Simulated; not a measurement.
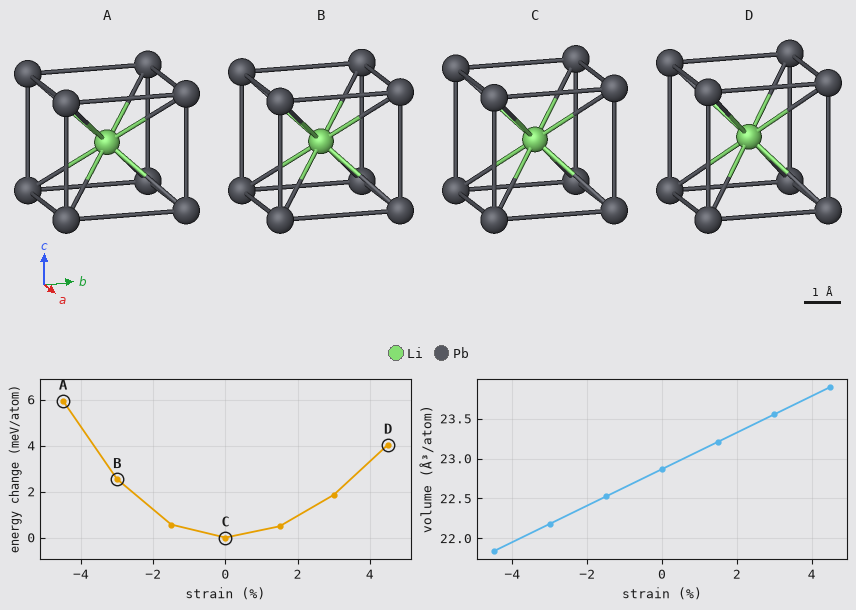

Members of a series of calculations on solid LiPb (set up in Pm-3m), marked on the first curve. Style: ball-and-stick. Shown: the cell of the calculation, slightly off an axis.

Method: DFT PBE, scalar-relativistic, plane waves, PAW. Settings: plane-wave cutoff 420 eV; k-point mesh 12 × 12 × 12; occupations gaussian; smearing width 0.1 eV; no spin polarisation.

Describe the series.

Answer. Strain along c alone, the other axes held, atoms relaxed. A (strain −4.5 %): energy change 6.0 meV/atom, volume 21.84 Å³ per atom. B (strain −3.0 %): energy change 2.5 meV/atom, volume 22.18 Å³ per atom. C (strain 0.0 %): energy change 0.0 meV/atom, volume 22.87 Å³ per atom. D (strain 4.5 %): energy change 4.0 meV/atom, volume 23.90 Å³ per atom. The rest compares A with D. The volume changes by +9.4 %, with a = b unchanged at 3.576 Å, c 3.415 → 3.737 Å (+9.4 %). Among the bonded contacts that change: Pb–Pb 3.415 → 3.737 Å, Li–Pb 3.051 → 3.144 Å.

Time and hardware: 7 of the runs behind this (PBE single point; inputs of 2 atoms) took 2.9 to 7.2 s of wall time each (median 6.4 s), on one thread (processor not recorded). The program was a development build.
